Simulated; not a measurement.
## Geometry relaxation of Al₁₅As₁₆ (charge +1) (part 3 of 3)

Continued. System: Al₁₅As₁₆ (defect cell, 31 atoms in the cell, total charge +1). Method: DFT PBE, scalar-relativistic, plane waves, PAW, spin-polarised; cutoff 420 eV, 2×2×2 k-mesh, Gaussian smearing of 0.01 eV, collinear spins. The structure derives from a Materials Project entry. It belongs to a series of runs on one base structure; here: Al vacancy (site a), charge +1, atoms relaxed at the host's cell.

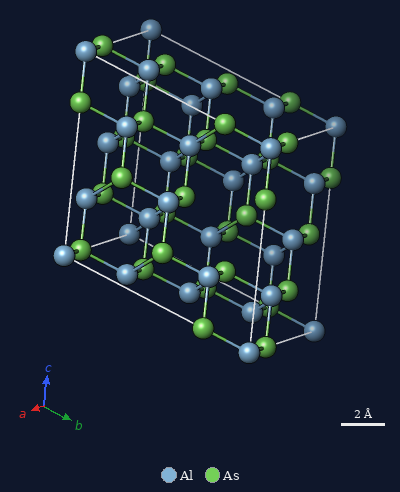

**Figure 1.** The geometry at step 2 of the log (ball-and-stick view of the cell of the calculation, seen slightly off an axis).

**Output, continued**
```
--- Relaxed structure (3 steps of the walk, 3 accepted, 0 SCFs on fresh bases) ---
  F+E_penalty+E_count = -85777.82016845 eV   max|allowed force component| = 2.221e-2 eV/Å
  atoms:
    - { symbol: Al, position: [0.5025298254122336, 0.0005577404524828833, 0.49999999999999994] }
    - { symbol: Al, position: [0.5025298254122337, 0.75, 0.750557740452483] }
    - { symbol: Al, position: [0.25, 0.25, 0.5] }
    - { symbol: Al, position: [0.24802791504024935, -0.002529825412233677, 0.7474701745877663] }
    - { symbol: Al, position: [0.25, 0.75, 0.0] }
    - { symbol: Al, position: [0.0005577404524828829, 0.5025298254122336, 0.49999999999999994] }
    - { symbol: Al, position: [-0.002529825412233677, 0.24802791504024935, 0.7474701745877663] }
    - { symbol: Al, position: [-0.0025298254122336555, -0.0025298254122336555, -0.001972084959750765] }
    - { symbol: Al, position: [0.0005577404524828855, 0.7499999999999999, 0.2525298254122337] }
    - { symbol: Al, position: [0.75, 0.5025298254122337, 0.750557740452483] }
    - { symbol: Al, position: [0.75, 0.25, 0.0] }
    - { symbol: Al, position: [0.7499999999999999, 0.0005577404524828855, 0.2525298254122337] }
    - { symbol: Al, position: [0.49944225954751714, 0.49944225954751714, 0.0019720849597507214] }
    - { symbol: Al, position: [0.4994422595475171, 0.2519720849597507, 0.24944225954751711] }
    - { symbol: Al, position: [0.2519720849597507, 0.4994422595475171, 0.24944225954751711] }
    - { symbol: As, position: [-0.001586169888895983, -0.001586169888895983, 0.7484138301111041] }
    - { symbol: As, position: [0.7499999999999999, 0.2502509904899307, 0.7493166127030879] }
    - { symbol: As, position: [0.7499999999999999, -0.0006833872969121413, 0.0002509904899306581] }
    - { symbol: As, position: [0.500683387296912, 0.500683387296912, 0.7509343777868427] }
    - { symbol: As, position: [0.4990656222131572, 0.24974900951006918, -0.0002509904899307136] }
    - { symbol: As, position: [0.5006833872969121, 0.00093437778684273, 0.2506833872969121] }
    - { symbol: As, position: [0.2502509904899307, 0.7499999999999999, 0.7493166127030879] }
    - { symbol: As, position: [0.24974900951006918, 0.4990656222131572, -0.0002509904899307136] }
    - { symbol: As, position: [0.2497490095100693, 0.2497490095100693, 0.24906562221315728] }
    - { symbol: As, position: [0.2502509904899307, -0.0006833872969119748, 0.5] }
    - { symbol: As, position: [-0.0006833872969121413, 0.7499999999999999, 0.0002509904899306581] }
    - { symbol: As, position: [0.00093437778684273, 0.5006833872969121, 0.2506833872969121] }
    - { symbol: As, position: [-0.0006833872969119748, 0.2502509904899307, 0.5] }
    - { symbol: As, position: [0.7499999999999999, 0.7499999999999999, 0.2515861698888959] }
    - { symbol: As, position: [0.7499999999999998, 0.5015861698888958, 0.5] }
    - { symbol: As, position: [0.5015861698888958, 0.7499999999999998, 0.5] }
--- Löwdin populations: 31 sites ---
  site symbol       q [e]    m [muB]
     0     Al      2.6031    -0.0003
     1     Al      2.6031    -0.0003
     2     Al      2.5919     0.0045
     3     Al      2.6031    -0.0003
     4     Al      2.5919     0.0045
     5     Al      2.6031    -0.0003
     6     Al      2.6031    -0.0003
     7     Al      2.6031    -0.0003
     8     Al      2.6031    -0.0003
     9     Al      2.6031    -0.0003
    10     Al      2.5919     0.0045
    11     Al      2.6031    -0.0003
    12     Al      2.6031    -0.0003
    13     Al      2.6031    -0.0003
    14     Al      2.6031    -0.0003
    15     As     15.1691     0.0967
    16     As     15.2908     0.0081
    17     As     15.2908     0.0081
    18     As     15.2908     0.0081
    19     As     15.2908     0.0081
    20     As     15.2908     0.0081
    21     As     15.2908     0.0081
    22     As     15.2908     0.0081
    23     As     15.2908     0.0081
    24     As     15.2908     0.0081
    25     As     15.2908     0.0081
    26     As     15.2908     0.0081
    27     As     15.2908     0.0081
    28     As     15.1691     0.0967
    29     As     15.1691     0.0967
    30     As     15.1691     0.0967
  spilling = 0.002893 (of n_electrons = 284.000000)
```

**File populations.tsv**
```
# site	symbol	l	j	q_up	q_dn
# orbitals = lowdin
# n_electrons = 284.000000
# spilling = 0.002893
0	Al	0_3S	-	0.449573	0.449995
0	Al	1_3P	-	0.851812	0.851707
1	Al	0_3S	-	0.449573	0.449995
1	Al	1_3P	-	0.851812	0.851707
2	Al	0_3S	-	0.454432	0.454714
2	Al	1_3P	-	0.843778	0.839023
3	Al	0_3S	-	0.449573	0.449995
3	Al	1_3P	-	0.851812	0.851707
4	Al	0_3S	-	0.454432	0.454714
4	Al	1_3P	-	0.843778	0.839023
5	Al	0_3S	-	0.449573	0.449995
5	Al	1_3P	-	0.851812	0.851707
6	Al	0_3S	-	0.449573	0.449995
6	Al	1_3P	-	0.851812	0.851707
7	Al	0_3S	-	0.449573	0.449995
7	Al	1_3P	-	0.851812	0.851707
8	Al	0_3S	-	0.449573	0.449995
8	Al	1_3P	-	0.851812	0.851707
9	Al	0_3S	-	0.449573	0.449995
9	Al	1_3P	-	0.851812	0.851707
10	Al	0_3S	-	0.454432	0.454714
10	Al	1_3P	-	0.843778	0.839023
11	Al	0_3S	-	0.449573	0.449995
11	Al	1_3P	-	0.851812	0.851707
12	Al	0_3S	-	0.449573	0.449995
12	Al	1_3P	-	0.851812	0.851707
13	Al	0_3S	-	0.449573	0.449995
13	Al	1_3P	-	0.851812	0.851707
14	Al	0_3S	-	0.449573	0.449995
14	Al	1_3P	-	0.851812	0.851707
15	As	0_4S	-	0.794265	0.790220
15	As	1_4P	-	1.839761	1.747114
15	As	2_3D	-	4.998839	4.998855
16	As	0_4S	-	0.740693	0.740587
16	As	1_4P	-	1.910441	1.902403
16	As	2_3D	-	4.998329	4.998330
17	As	0_4S	-	0.740693	0.740587
17	As	1_4P	-	1.910441	1.902403
17	As	2_3D	-	4.998329	4.998330
18	As	0_4S	-	0.740693	0.740587
18	As	1_4P	-	1.910441	1.902403
18	As	2_3D	-	4.998329	4.998330
19	As	0_4S	-	0.740693	0.740587
19	As	1_4P	-	1.910441	1.902403
19	As	2_3D	-	4.998329	4.998330
20	As	0_4S	-	0.740693	0.740587
20	As	1_4P	-	1.910441	1.902403
20	As	2_3D	-	4.998329	4.998330
21	As	0_4S	-	0.740693	0.740587
21	As	1_4P	-	1.910441	1.902403
21	As	2_3D	-	4.998329	4.998330
22	As	0_4S	-	0.740693	0.740587
22	As	1_4P	-	1.910441	1.902403
22	As	2_3D	-	4.998329	4.998330
23	As	0_4S	-	0.740693	0.740587
23	As	1_4P	-	1.910441	1.902403
23	As	2_3D	-	4.998329	4.998330
24	As	0_4S	-	0.740693	0.740587
24	As	1_4P	-	1.910441	1.902403
24	As	2_3D	-	4.998329	4.998330
25	As	0_4S	-	0.740693	0.740587
25	As	1_4P	-	1.910441	1.902403
25	As	2_3D	-	4.998329	4.998330
26	As	0_4S	-	0.740693	0.740587
26	As	1_4P	-	1.910441	1.902403
26	As	2_3D	-	4.998329	4.998330
27	As	0_4S	-	0.740693	0.740587
27	As	1_4P	-	1.910441	1.902403
27	As	2_3D	-	4.998329	4.998330
28	As	0_4S	-	0.794265	0.790220
28	As	1_4P	-	1.839761	1.747114
28	As	2_3D	-	4.998839	4.998855
29	As	0_4S	-	0.794265	0.790220
29	As	1_4P	-	1.839761	1.747114
29	As	2_3D	-	4.998839	4.998855
30	As	0_4S	-	0.794265	0.790220
30	As	1_4P	-	1.839761	1.747114
30	As	2_3D	-	4.998839	4.998855
```

**Trajectory as extended XYZ (Å, eV, eV/Å), 3 frames, from step=1 to step=3**
```
31
Lattice="-5.7279 5.7279 -5.7279 -5.7279 -5.7279 5.7279 5.7279 5.7279 5.7279" Properties=species:S:1:pos:R:3:forces:R:3 step=1 energy=-85777.78614
Al    0.0051    5.7476   -0.0196   -0.1853  -0.0317   0.0317
Al   -2.8836    2.8589    5.7083    0.0317   0.1853   0.0317
Al    0.0000    2.8640    2.8640    0.0000   0.0000   0.0000
Al    2.8836    5.7083    2.8691   -0.0317   0.0317  -0.1853
Al   -5.7279   -2.8640    2.8640    0.0000   0.0000   0.0000
Al    0.0051   -0.0196    5.7476   -0.1853   0.0317  -0.0317
Al    2.8836    2.8691    5.7083   -0.0317  -0.1853   0.0317
Al   -0.0051   -0.0196   -0.0196    0.1853   0.0317   0.0317
Al   -2.8443   -2.8691    5.7476   -0.0317   0.1853  -0.0317
Al   -2.8836    5.7083    2.8589    0.0317   0.0317   0.1853
Al   -5.7279    2.8640   -2.8640    0.0000   0.0000   0.0000
Al   -2.8443    5.7476   -2.8691   -0.0317  -0.0317   0.1853
Al   -5.7330    0.0196    0.0196    0.1853  -0.0317  -0.0317
Al   -2.8836    2.8691    0.0196    0.0317  -0.1853  -0.0317
Al   -2.8836    0.0196    2.8691    0.0317  -0.0317  -0.1853
As    4.3286    4.2633    4.2633   -0.0205   0.0205   0.0205
As   -1.4364    7.1555    1.4276    0.0164   0.0164  -0.1059
As   -4.2916    4.3003   -4.3003   -0.0164  -0.0164  -0.1059
As   -1.4363    4.3003    4.3003   -0.1059  -0.0164  -0.0164
As   -4.2916    1.4276   -1.4276   -0.0164   0.0164   0.1059
As   -1.4364    4.3003   -1.4276    0.0164   0.1059  -0.0164
As   -1.4364    1.4276    7.1555    0.0164  -0.1059   0.0164
As   -4.2916   -1.4276    1.4276   -0.0164   0.1059   0.0164
As   -1.4363    1.4276    1.4276   -0.1059   0.0164   0.0164
As    1.4363    4.3003    1.4276    0.1059  -0.0164   0.0164
As   -4.2916   -4.3003    4.3003   -0.0164  -0.1059  -0.0164
As   -1.4364   -1.4276    4.3003    0.0164  -0.0164   0.1059
As    1.4363    1.4276    4.3003    0.1059   0.0164  -0.0164
As   -7.1273    1.4646    1.4646   -0.0205  -0.0205  -0.0205
As   -4.3286    4.2633    1.4646    0.0205   0.0205  -0.0205
As   -4.3286    1.4646    4.2633    0.0205  -0.0205   0.0205
31
Lattice="-5.7279 5.7279 -5.7279 -5.7279 -5.7279 5.7279 5.7279 5.7279 5.7279" Properties=species:S:1:pos:R:3:forces:R:3 step=2 energy=-85777.82017
Al   -0.0177    5.7392   -0.0113   -0.0141   0.0127  -0.0127
Al   -2.8753    2.8816    5.7166   -0.0127   0.0141  -0.0127
Al    0.0000    2.8640    2.8640    0.0000   0.0000   0.0000
Al    2.8753    5.7166    2.8463    0.0127  -0.0127  -0.0141
Al   -5.7279   -2.8640    2.8640    0.0000   0.0000   0.0000
Al   -0.0177   -0.0113    5.7392   -0.0141  -0.0127   0.0127
Al    2.8753    2.8463    5.7166    0.0127  -0.0141  -0.0127
Al    0.0177   -0.0113   -0.0113    0.0141  -0.0127  -0.0127
Al   -2.8527   -2.8463    5.7392    0.0127   0.0141   0.0127
Al   -2.8753    5.7166    2.8816   -0.0127  -0.0127   0.0141
Al   -5.7279    2.8640   -2.8640    0.0000   0.0000   0.0000
Al   -2.8527    5.7392   -2.8463    0.0127   0.0127   0.0141
Al   -5.7102    0.0113    0.0113    0.0141   0.0127   0.0127
Al   -2.8753    2.8463    0.0113   -0.0127  -0.0141   0.0127
Al   -2.8753    0.0113    2.8463   -0.0127   0.0127  -0.0141
As    4.3050    4.2868    4.2868   -0.0222   0.0222   0.0222
As   -1.4373    7.1545    1.4295    0.0036   0.0036  -0.0061
As   -4.2906    4.3013   -4.2984   -0.0036  -0.0036  -0.0061
As   -1.4345    4.3013    4.3013   -0.0061  -0.0036  -0.0036
As   -4.2906    1.4266   -1.4295   -0.0036   0.0036   0.0061
As   -1.4373    4.2984   -1.4266    0.0036   0.0061  -0.0036
As   -1.4373    1.4295    7.1545    0.0036  -0.0061   0.0036
As   -4.2906   -1.4295    1.4266   -0.0036   0.0061   0.0036
As   -1.4345    1.4266    1.4266   -0.0061   0.0036   0.0036
As    1.4345    4.3013    1.4266    0.0061  -0.0036   0.0036
As   -4.2906   -4.2984    4.3013   -0.0036  -0.0061  -0.0036
As   -1.4373   -1.4266    4.2984    0.0036  -0.0036   0.0061
As    1.4345    1.4266    4.3013    0.0061   0.0036  -0.0036
As   -7.1508    1.4411    1.4411   -0.0222  -0.0222  -0.0222
As   -4.3050    4.2868    1.4411    0.0222   0.0222  -0.0222
As   -4.3050    1.4411    4.2868    0.0222  -0.0222   0.0222
31
Lattice="-5.7279 5.7279 -5.7279 -5.7279 -5.7279 5.7279 5.7279 5.7279 5.7279" Properties=species:S:1:pos:R:3:forces:R:3 step=3 energy=-85777.82017
Al   -0.0177    5.7392   -0.0113   -0.0141   0.0127  -0.0127
Al   -2.8753    2.8816    5.7166   -0.0127   0.0141  -0.0127
Al    0.0000    2.8640    2.8640    0.0000   0.0000   0.0000
Al    2.8753    5.7166    2.8463    0.0127  -0.0127  -0.0141
Al   -5.7279   -2.8640    2.8640    0.0000   0.0000   0.0000
Al   -0.0177   -0.0113    5.7392   -0.0141  -0.0127   0.0127
Al    2.8753    2.8463    5.7166    0.0127  -0.0141  -0.0127
Al    0.0177   -0.0113   -0.0113    0.0141  -0.0127  -0.0127
Al   -2.8527   -2.8463    5.7392    0.0127   0.0141   0.0127
Al   -2.8753    5.7166    2.8816   -0.0127  -0.0127   0.0141
Al   -5.7279    2.8640   -2.8640    0.0000   0.0000   0.0000
Al   -2.8527    5.7392   -2.8463    0.0127   0.0127   0.0141
Al   -5.7102    0.0113    0.0113    0.0141   0.0127   0.0127
Al   -2.8753    2.8463    0.0113   -0.0127  -0.0141   0.0127
Al   -2.8753    0.0113    2.8463   -0.0127   0.0127  -0.0141
As    4.3050    4.2868    4.2868   -0.0222   0.0222   0.0222
As   -1.4373    7.1545    1.4295    0.0036   0.0036  -0.0061
As   -4.2906    4.3013   -4.2984   -0.0036  -0.0036  -0.0061
As   -1.4345    4.3013    4.3013   -0.0061  -0.0036  -0.0036
As   -4.2906    1.4266   -1.4295   -0.0036   0.0036   0.0061
As   -1.4373    4.2984   -1.4266    0.0036   0.0061  -0.0036
As   -1.4373    1.4295    7.1545    0.0036  -0.0061   0.0036
As   -4.2906   -1.4295    1.4266   -0.0036   0.0061   0.0036
As   -1.4345    1.4266    1.4266   -0.0061   0.0036   0.0036
As    1.4345    4.3013    1.4266    0.0061  -0.0036   0.0036
As   -4.2906   -4.2984    4.3013   -0.0036  -0.0061  -0.0036
As   -1.4373   -1.4266    4.2984    0.0036  -0.0036   0.0061
As    1.4345    1.4266    4.3013    0.0061   0.0036  -0.0036
As   -7.1508    1.4411    1.4411   -0.0222  -0.0222  -0.0222
As   -4.3050    4.2868    1.4411    0.0222   0.0222  -0.0222
As   -4.3050    1.4411    4.2868    0.0222  -0.0222   0.0222
```

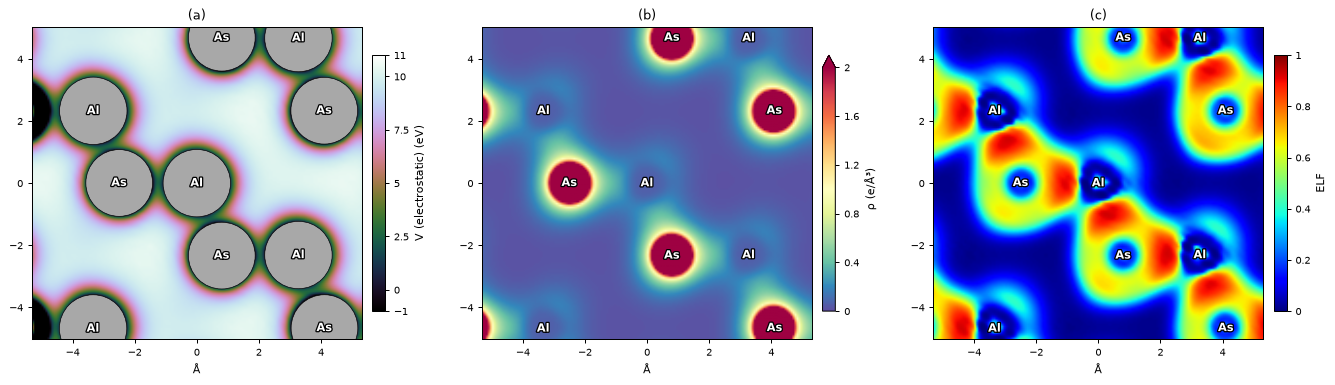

**Figure 2.** (a) electrostatic potential energy of an electron; (b) valence charge density (pseudo); (c) electron localisation function on the (010) plane of the calculation cell. Grey discs, where drawn, cover atomic cores. The plane passes through Al and As nuclei. Away from the nuclei the density in this plane falls to 0.01 e/Å³ at its lowest. Outside the cores the potential energy rises away from the atoms and is highest about 2.3 Å from the nearest atoms; outside the discs it spans about 11 eV, and its zero is arbitrary. In a PAW calculation such maps are meaningful between the atoms, not at the nuclei.

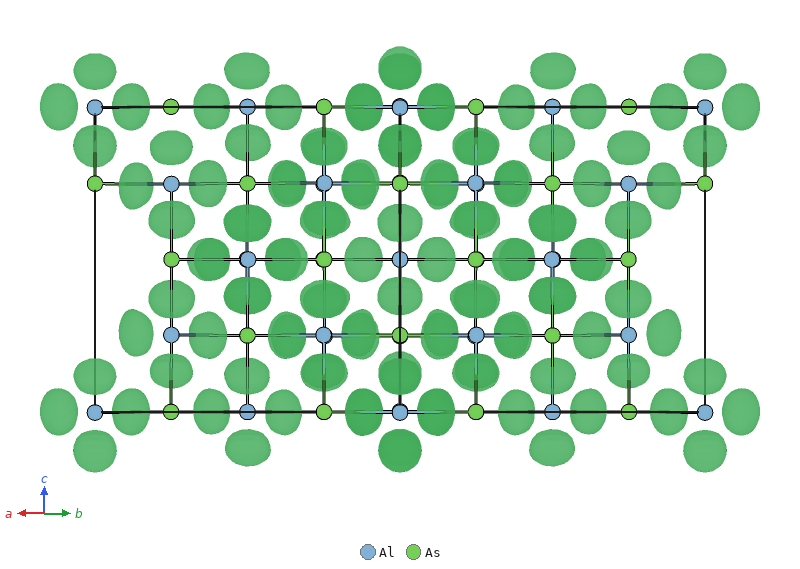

**Figure 3.** Isosurface of the electron localisation function at 0.8 (green), seen along [110]. Only the valence region is drawn (cores and ρ < 0.01 e/Å³ removed). Sticks mark near contacts. The outline is the calculation cell.

**Results in brief**

- outcome: converged
- electrons treated: 284
- free energy: −85777.8202 eV
- Fermi energy: 5.668 eV
- gap on the k-point mesh: none (metallic)
- net moment of the cell: 0.50 μB
- integrated absolute moment: 0.54 μB
- final volume: 751.71 Å³
- largest force (length of the vector) at the end: 0.038 eV/Å
- wall time: 2 min (CPU time 7.7 min)
- peak memory: 2.6 GiB

Hardware used: 4 threads of Arm Neoverse V1. The machine was shared with other jobs. The program was a development build.
